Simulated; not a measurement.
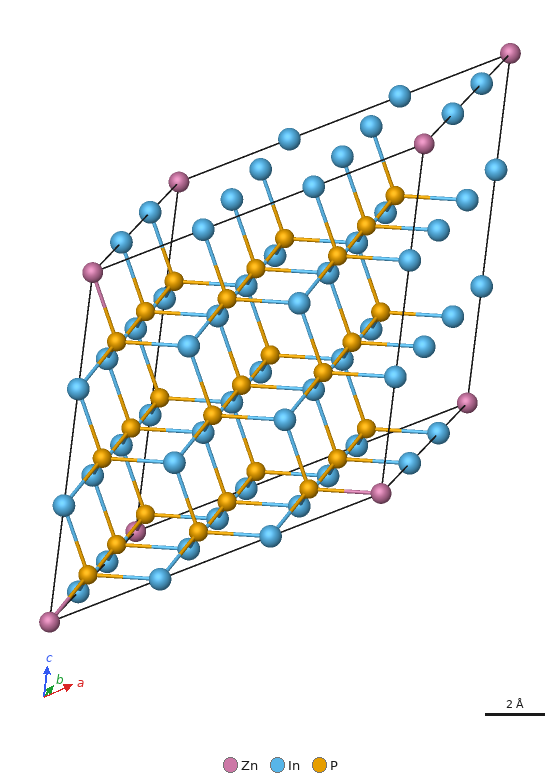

*The input geometry (ball-and-stick view of the cell of the calculation, seen slightly off an axis).*

Near neighbours in the crystal (not all of them lie inside the picture): Zn has 4 P at 2.54 Å; In has 4 P at 2.54 Å; P has 3 In at 2.54 Å and 1 Zn at 2.54 Å; P has 4 In at 2.54 Å.

**ZnIn$_{26}$P$_{27}$: field-gradient calculation (part 1 of 3)**

System: ZnIn$_{26}$P$_{27}$ (defect cell, 54 atoms in the cell).
Method: DFT, PBE, plane waves, PAW, spin-polarised.

The structure derives from an entry of the Crystallography Open Database. Some settings of this run were made unusual or wrong on purpose.

**Input file**
```yaml
crystal:
  lattice:
    - [0.0, 8.7915, 8.7915]
    - [8.7915, 0.0, 8.7915]
    - [8.7915, 8.7915, 0.0]
  atoms:
    - { symbol: Zn, position: [0.0, 0.0, 0.0], spin: 1.0 }
    - { symbol: In, position: [0.0, 0.0, 0.3333333333] }
    - { symbol: In, position: [0.0, 0.0, 0.6666666667] }
    - { symbol: In, position: [0.0, 0.3333333333, 0.0] }
    - { symbol: In, position: [0.0, 0.3333333333, 0.3333333333] }
    - { symbol: In, position: [0.0, 0.3333333333, 0.6666666667] }
    - { symbol: In, position: [0.0, 0.6666666667, 0.0] }
    - { symbol: In, position: [0.0, 0.6666666667, 0.3333333333] }
    - { symbol: In, position: [0.0, 0.6666666667, 0.6666666667] }
    - { symbol: In, position: [0.3333333333, 0.0, 0.0] }
    - { symbol: In, position: [0.3333333333, 0.0, 0.3333333333] }
    - { symbol: In, position: [0.3333333333, 0.0, 0.6666666667] }
    - { symbol: In, position: [0.3333333333, 0.3333333333, 0.0] }
    - { symbol: In, position: [0.3333333333, 0.3333333333, 0.3333333333] }
    - { symbol: In, position: [0.3333333333, 0.3333333333, 0.6666666667] }
    - { symbol: In, position: [0.3333333333, 0.6666666667, 0.0] }
    - { symbol: In, position: [0.3333333333, 0.6666666667, 0.3333333333] }
    - { symbol: In, position: [0.3333333333, 0.6666666667, 0.6666666667] }
    - { symbol: In, position: [0.6666666667, 0.0, 0.0] }
    - { symbol: In, position: [0.6666666667, 0.0, 0.3333333333] }
    - { symbol: In, position: [0.6666666667, 0.0, 0.6666666667] }
    - { symbol: In, position: [0.6666666667, 0.3333333333, 0.0] }
    - { symbol: In, position: [0.6666666667, 0.3333333333, 0.3333333333] }
    - { symbol: In, position: [0.6666666667, 0.3333333333, 0.6666666667] }
    - { symbol: In, position: [0.6666666667, 0.6666666667, 0.0] }
    - { symbol: In, position: [0.6666666667, 0.6666666667, 0.3333333333] }
    - { symbol: In, position: [0.6666666667, 0.6666666667, 0.6666666667] }
    - { symbol: P, position: [0.0833333333, 0.0833333333, 0.0833333333] }
    - { symbol: P, position: [0.0833333333, 0.0833333333, 0.4166666667] }
    - { symbol: P, position: [0.0833333333, 0.0833333333, 0.75] }
    - { symbol: P, position: [0.0833333333, 0.4166666667, 0.0833333333] }
    - { symbol: P, position: [0.0833333333, 0.4166666667, 0.4166666667] }
    - { symbol: P, position: [0.0833333333, 0.4166666667, 0.75] }
    - { symbol: P, position: [0.0833333333, 0.75, 0.0833333333] }
    - { symbol: P, position: [0.0833333333, 0.75, 0.4166666667] }
    - { symbol: P, position: [0.0833333333, 0.75, 0.75] }
    - { symbol: P, position: [0.4166666667, 0.0833333333, 0.0833333333] }
    - { symbol: P, position: [0.4166666667, 0.0833333333, 0.4166666667] }
    - { symbol: P, position: [0.4166666667, 0.0833333333, 0.75] }
    - { symbol: P, position: [0.4166666667, 0.4166666667, 0.0833333333] }
    - { symbol: P, position: [0.4166666667, 0.4166666667, 0.4166666667] }
    - { symbol: P, position: [0.4166666667, 0.4166666667, 0.75] }
    - { symbol: P, position: [0.4166666667, 0.75, 0.0833333333] }
    - { symbol: P, position: [0.4166666667, 0.75, 0.4166666667] }
    - { symbol: P, position: [0.4166666667, 0.75, 0.75] }
    - { symbol: P, position: [0.75, 0.0833333333, 0.0833333333] }
    - { symbol: P, position: [0.75, 0.0833333333, 0.4166666667] }
    - { symbol: P, position: [0.75, 0.0833333333, 0.75] }
    - { symbol: P, position: [0.75, 0.4166666667, 0.0833333333] }
    - { symbol: P, position: [0.75, 0.4166666667, 0.4166666667] }
    - { symbol: P, position: [0.75, 0.4166666667, 0.75] }
    - { symbol: P, position: [0.75, 0.75, 0.0833333333] }
    - { symbol: P, position: [0.75, 0.75, 0.4166666667] }
    - { symbol: P, position: [0.75, 0.75, 0.75] }
magnetization:
  spin_polarized: true
kpoints:
  mp_grid: { grid: [1, 1, 1] }
scf:
  occupations: { method: fermi_dirac, width: 0.01 }
  max_iter: 80
hamiltonian:
  xc: pbe
  pseudopotentials: { kind: paw }
output:
  forces: true
  stress: true
  populations: true
  efg:
    quadrupole_moments_barn: { Zn: 0.122, In: 0.772 }
    contact_densities: true
```

Launch command:
```bash
dft run input.yaml --threads 4 --pin off --max-ram 10240MiB --backend cpu --events-out ev --progress --plain --runs-dir out
```

**Log**
```
In: output.efg is read without spin–orbit coupling, which moves field gradients at and beside such atoms by some per cent and up to a factor of two; PAW files take it under magnetization.noncollinear and magnetization.spin_orbit
Engine: dft, aarch64-unknown-linux-gnu
Pseudopotentials: kind: paw
Pseudopotential: Zn, paw, valence charge 12, recommended cutoff 420 eV (normal), Zn.paw
Pseudopotential: In, paw, valence charge 13, recommended cutoff 420 eV (normal), In.paw
Pseudopotential: P, paw, valence charge 5, recommended cutoff 420 eV (normal), P.paw
Functional definition: PBE
  parameter kappa = 0.804
  parameter beta = 0.06672455060314922
  exchange = pbe_x(kappa = kappa, mu = beta*pi^2/3)
  correlation = pbe_c(beta = beta)
Crystal: 54 atoms, lattice volume = 1358.998 Å³
Basis set: ecut = 420 eV, 26469 PW (Γ), exchange–correlation on 180×180×180 points (8 copies of the dense FFT grid, shifted against one another)
Bands: 297, of which v1, the nominal top of the filled ones, is band 243 counted from 1 (242 counted from 0)
Symmetry: 24 space group operations
Space group: F-43m (ITA 216), of the structure as read, at distance tolerance 1.1e-4 Å
Magnetic group: BNS 216.74 (UNI 1576), of the structure as read, at distance tolerance 1.1e-4 Å
k-points: 1
Non-local potential: Zn, projectors of the file, l = 0: 2, l = 1: 2, l = 2: 3, l = 3: 1
Non-local potential: In, projectors of the file, l = 0: 2, l = 1: 2, l = 2: 2, l = 3: 2
Non-local potential: P, projectors of the file, l = 0: 2, l = 1: 2, l = 2: 2
PAW form: soft (Blöchl's): semilocal exchange-correlation on the pseudo side does not see the compensation charge
PAW one-centre angular grid: Zn, 590 points (default); XC on 64 Gauss nodes
PAW one-centre angular grid: In, 590 points (default); XC on 64 Gauss nodes
PAW one-centre angular grid: P, 110 points (default); XC on 64 Gauss nodes
Initial density: superposition of atomic densities (chi_scale 0.1, normalization cell)
Starting moments: Σ|m| = 1 μB on 1 of 54 sites
Initial wavefunctions: pseudopotential atomic-orbital guess
Functional: x = pbe(κ = 0.804, μ = 0.2195149727645171), c = pbe(β = 0.06672455060314922)
SCF iter   1: F=—  HF=-169280.404048 eV  |F-HF|=—  |Δ(HF+E_count)|=         —  Δρ=2.60e-2 (↑2.60e-2 ↓2.34e-2)  dr2=4.52e1  dr2_m=1.71e0  M=0.689 μB ∫|m|=0.693 μB  β_m=0.30  ethr=3.10e-3  ⟨swp⟩=6.0  Hψ=2221  notcnv=0  defer=64
preconditioner: auto → Resta (q_TF=auto, 2.298 Å⁻¹)  ε∞=4.1  [insulator: Δε(μ)=1.050 eV  Ē_g=12.555 eV  σ=0.010 eV  W_gap=0.72  n_scr=282 (ndim 8)  ℏωp=22.2 eV  f_vac=0.000  D(μ)=75.43/eV (n_scr^D=724)  ε∞_Penn≈4.1]
spin=Collinear: Resta preconditioning applied to the charge; magnetization (m = ρ↑ − ρ↓) channel mixes plain (no charge-response kernel on spin).
SCF iter   2: F=—  HF=-169271.749852 eV  |F-HF|=—  |Δ(HF+E_count)|=    8.65e0  Δρ=1.74e-2 (↑1.74e-2 ↓1.72e-2)  dr2=1.86e1  dr2_m=9.16e-1  M=0.603 μB ∫|m|=0.610 μB  β_m=0.30  ethr=3.10e-3  ⟨swp⟩=2.0  Hψ=863  notcnv=0  defer=90
SCF iter   3: F=—  HF=-169267.249955 eV  |F-HF|=—  |Δ(HF+E_count)|=    4.50e0  Δρ=8.53e-3 (↑8.25e-3 ↓8.53e-3)  dr2=1.38e0  dr2_m=4.71e-1  M=0.619 μB ∫|m|=0.631 μB  β_m=0.30  ethr=3.10e-3  ⟨swp⟩=3.0  Hψ=928  notcnv=0  defer=90
SCF iter   4: F=—  HF=-169267.270715 eV  |F-HF|=—  |Δ(HF+E_count)|=   2.08e-2  Δρ=4.94e-3 (↑4.76e-3 ↓4.94e-3)  dr2=2.56e-1  dr2_m=2.40e-1  M=0.642 μB ∫|m|=0.662 μB  β_m=0.30  ethr=2.84e-4  ⟨swp⟩=2.5  Hψ=911  notcnv=0  defer=90
SCF iter   5: F=—  HF=-169267.367855 eV  |F-HF|=—  |Δ(HF+E_count)|=   9.71e-2  Δρ=3.36e-3 (↑3.23e-3 ↓3.36e-3)  dr2=4.75e-2  dr2_m=1.21e-1  M=0.673 μB ∫|m|=0.692 μB  β_m=0.30  ethr=5.28e-5  ⟨swp⟩=4.0  Hψ=1095  notcnv=0  defer=90
SCF iter   6: F=—  HF=-169267.424066 eV  |F-HF|=—  |Δ(HF+E_count)|=   5.62e-2  Δρ=2.25e-3 (↑2.25e-3 ↓2.23e-3)  dr2=6.12e-3  dr2_m=6.13e-2  M=0.711 μB ∫|m|=0.732 μB  β_m=0.30  ethr=9.79e-6  ⟨swp⟩=3.0  Hψ=1026  notcnv=0  defer=90
SCF iter   7: F=—  HF=-169267.428277 eV  |F-HF|=—  |Δ(HF+E_count)|=   4.21e-3  Δρ=1.61e-3 (↑1.61e-3 ↓1.58e-3)  dr2=2.76e-3  dr2_m=3.11e-2  M=0.742 μB ∫|m|=0.767 μB  β_m=0.30  ethr=1.26e-6  ⟨swp⟩=2.0  Hψ=646  notcnv=0  defer=90
Mixer restart at iter 7: flushing history
spin-set hold released at iteration 7 (site moments contracting): the magnetisation degrees of freedom join the quasi-Newton model from the next iteration; the mixer history was flushed
SCF iter   8: F=—  HF=-169267.430937 eV  |F-HF|=—  |Δ(HF+E_count)|=   2.66e-3  Δρ=1.16e-3 (↑1.16e-3 ↓1.12e-3)  dr2=1.56e-3  dr2_m=1.57e-2  M=0.770 μB ∫|m|=0.798 μB  β_m=0.65  ethr=5.69e-7  ⟨swp⟩=2.0  Hψ=543  notcnv=0  defer=90
SCF iter   9: F=—  HF=-169267.435370 eV  |F-HF|=—  |Δ(HF+E_count)|=   4.43e-3  Δρ=7.22e-5 (↑6.36e-5 ↓7.22e-5)  dr2=8.60e-5  dr2_m=4.36e-5  M=0.864 μB ∫|m|=0.908 μB  β_m=0.82  ethr=3.22e-7  ⟨swp⟩=4.0  Hψ=1188  notcnv=0  defer=90
SCF iter  10: F=—  HF=-169267.436452 eV  |F-HF|=—  |Δ(HF+E_count)|=   1.08e-3  Δρ=3.84e-5 (↑3.84e-5 ↓3.79e-5)  dr2=2.48e-5  dr2_m=1.39e-5  M=0.890 μB ∫|m|=0.942 μB  β_m=0.91  ethr=1.77e-8  ⟨swp⟩=2.5  Hψ=867  notcnv=0  defer=90
SCF iter  11: F=—  HF=-169267.436560 eV  |F-HF|=—  |Δ(HF+E_count)|=   1.07e-4  Δρ=2.90e-5 (↑2.90e-5 ↓2.86e-5)  dr2=2.66e-5  dr2_m=6.93e-7  M=0.909 μB ∫|m|=0.968 μB  β_m=0.70  ethr=5.12e-9  ⟨swp⟩=3.0  Hψ=853  notcnv=0  defer=90
SCF iter  12: F=—  HF=-169267.436549 eV  |F-HF|=—  |Δ(HF+E_count)|=   1.10e-5  Δρ=4.40e-6 (↑4.40e-6 ↓4.21e-6)  dr2=5.61e-7  dr2_m=7.77e-8  M=0.913 μB ∫|m|=0.973 μB  β_m=0.69  ethr=5.12e-9  ⟨swp⟩=2.0  Hψ=706  notcnv=0  defer=90
SCF iter  13: F=-169267.436549 eV  HF=-169267.436549 eV  |F-HF|=2.55e-8  |Δ(HF+E_count)|=   2.26e-8  Δρ=1.05e-6 (↑1.05e-6 ↓1.00e-6)  dr2=2.69e-8  dr2_m=7.75e-9  M=0.914 μB ∫|m|=0.974 μB  ethr=2.06e-11  ⟨swp⟩=14.5  Hψ=3646  notcnv=0
SCF 1 converged in 13 iterations: F = -169267.436549 eV  dr2 = 2.69e-8
  greatest PAW one-centre occupation: 0.983 electrons in one spin orbital (limit 2), on the Zn atom at site 0 (counted from 0), in its partial waves of l = 2
```

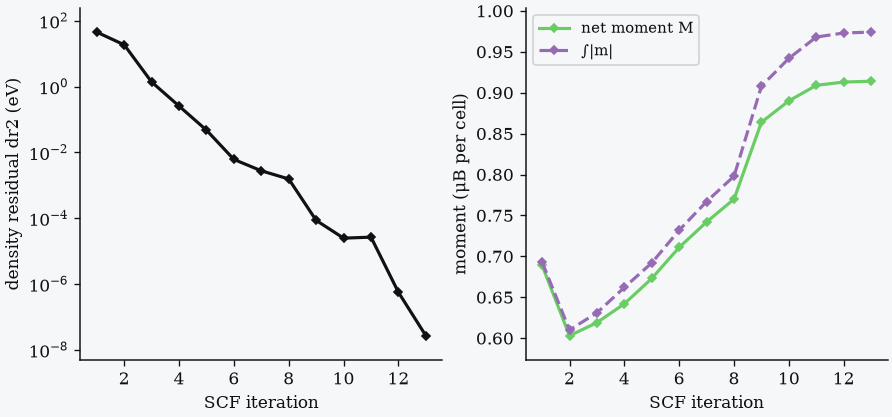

*Convergence of the self-consistent field: density residual dr2 and magnetic moment against the SCF iteration.*

The residual falls almost steadily, with no more than small rises. The net moment goes from 0.7 to 0.9 μB per cell.

```
SCF converged after 13 iterations
Magnetization: 0.9138 μB (242.9569 up, 242.0431 down)
Absolute magnetization: 0.9752 μB (∫|ρ↑−ρ↓|, with the PAW one-centre terms)
Spin contamination: 0.0003 ħ² per cell (⟨S²⟩ above its minimum at these occupations)
Per-site moments (μB) at R_I (Å): [(0.009607689154637125, 1.0468785712838096), (0.0018075228262589645, 1.04687857128381), (0.0018075228262589345, 1.04687857128381), (0.0018075228262588556, 1.0468785712838098), (0.000752891421474509, 1.0468785714931854), (0.0018075228262588922, 1.04687857128381), (0.0018075228262587131, 1.04687857128381), (0.0018075228262587292, 1.04687857128381), (0.0014827141552966746, 1.046878571283809), (0.0018075228262589647, 1.0468785712838098), (0.0007528914214745623, 1.0468785714931854), (0.0018075228262589712, 1.04687857128381), (0.0007528914214744446, 1.0468785714931854), (0.0007528914214744693, 1.0468785714931859), (0.0007228872225003236, 1.0468785713884976), (0.0018075228262587734, 1.04687857128381), (0.0007228872225002456, 1.0468785713884976), (0.0007228872225002267, 1.0468785713884983), (0.0018075228262588177, 1.04687857128381), (0.0018075228262588354, 1.04687857128381), (0.0014827141552967772, 1.046878571283809), (0.0018075228262588714, 1.04687857128381), (0.0007228872225003337, 1.0468785713884976), (0.0007228872225003524, 1.0468785713884983), (0.0014827141552967136, 1.046878571283809), (0.0007228872225002014, 1.0468785713884983), (0.0014827141552967043, 1.04687857128381), (0.04163747055969557, 1.0468785712838096), (0.023804620586478715, 1.0468785713884974), (0.04163747055969554, 1.0468785712838098), (0.023804620586478743, 1.0468785713884974), (0.023804620586478715, 1.0468785713884974), (0.016312726201119225, 1.0468785712838098), (0.041637470559695626, 1.0468785712838098), (0.01631272620111925, 1.0468785712838098), (0.016312726201119235, 1.046878571283809), (0.02380462058647872, 1.0468785713884974), (0.02380462058647868, 1.0468785713884974), (0.016312726201119156, 1.0468785712838098), (0.02380462058647873, 1.0468785713884974), (0.011928335759499104, 1.0468785714931859), (0.011928335759499089, 1.0468785714931854), (0.016312726201119253, 1.0468785712838098), (0.011928335759499144, 1.0468785714931854), (0.01631272620111922, 1.04687857128381), (0.04163747055969556, 1.0468785712838098), (0.016312726201119208, 1.0468785712838098), (0.016312726201119194, 1.046878571283809), (0.016312726201119187, 1.0468785712838098), (0.011928335759499108, 1.0468785714931854), (0.016312726201119208, 1.04687857128381), (0.01631272620111925, 1.046878571283809), (0.016312726201119232, 1.04687857128381), (0.013033631460116726, 1.04687857128381)]
Free energy (F): -169267.436549 eV
Harris-Foulkes:  -169267.436549 eV  (|F-HF|=2.55e-8)
Internal energy: -169267.415509 eV  (E = F + TS)
E sigma→0 (E₀):  -169267.426029 eV
Entropy (-TS):   -0.021040 eV (-0.390 meV/atom)
Fermi energy:    7.086536 eV
--- Per-component energies (eV) ---
  E_band       = -1356.908601
  E_kinetic    = 8386.568430
  E_local      = -38546.773669  (includes V_loc(G=0)·N_el)
  E_nonlocal   = 11089.352796
  E_hartree    = 15266.819208
  E_xc         = -7392.015697
  E_vxc        = -4272.159182  (∫ρ·V_xc dr)
  E_paw        = -125266.653689  (= ΣΔE_a)
  E_vpaw       = -8547.539834  (= ΣTr[D̂ρ^β])
  E_aug_tail   = 0.000399  (compensation charges beyond the density's cutoff)
  E_ewald      = -32804.713287
  E_smearing   = -0.021040  (= −TS)
  E_closure    = -0.000000  (closes the sum)
  Σ components = -169267.436549   (vs F -169267.436549, Δ=0.00e0)
```

Time and hardware: a run of the calculation behind this (54 atoms in its input) took 38 s (wall time) on 4 threads of Arm Neoverse V1, with a peak memory of 2.6 GiB. The host was shared with other jobs. The program was a development build.
